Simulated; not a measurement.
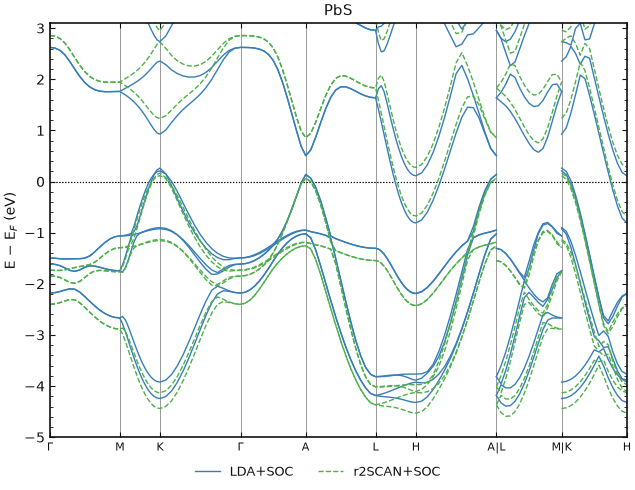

Band structures of PbS, space group P-6m2, 2 atoms in the cell (a = 4.090 Å, c = 3.788 Å (hexagonal axes)), by two methods on the same cell. Each is counted from its own Fermi level.

What changes from one method to the other?

Both give a metal. Levels within 1 eV of the Fermi level in either run differ by 0.15 eV on average and by 0.35 eV at most (at A). Filled levels 1 to 5 eV under it lie 0.20 eV higher on average in LDA+SOC than in r2SCAN+SOC.

Settings. LDA+SOC: built-in PAW, spin-orbit coupling, no magnetisation, 6×6×5 k mesh, 420 eV cutoff, Fermi-Dirac smearing of 0.05 eV. r2SCAN+SOC: built-in PAW, spin-orbit coupling, no magnetisation, 6×6×5 k mesh, 500 eV cutoff, Fermi-Dirac smearing of 0.05 eV.

Bands are joined in order of energy. The cell is at −1 GPa in r2SCAN+SOC and −5 GPa in LDA+SOC. The PAW data sets were made with another functional. The k mesh is thin for a metal, so its Fermi level is uncertain. The usual form of PbS is rocksalt. r2SCAN+SOC: the bands overlap only a little at an even electron count, and semilocal functionals can close small gaps, so the real material need not be a metal. LDA+SOC: a semilocal functional can make such a compound a metal by letting its bands overlap.

Wall times with 2 atoms in the input: LDA band structure with spin-orbit coupling, 13 s; r2SCAN band structure with spin-orbit coupling, 38 s. They ran on 2 threads of Arm Neoverse V1. Launch command: `dft run input.yaml --threads 2 --pin off --max-ram 5632MiB --backend cpu --events-out ev --progress --plain --runs-dir out`. This isn't a like-for-like benchmark. The hosts were shared with other jobs. The program was a development build.
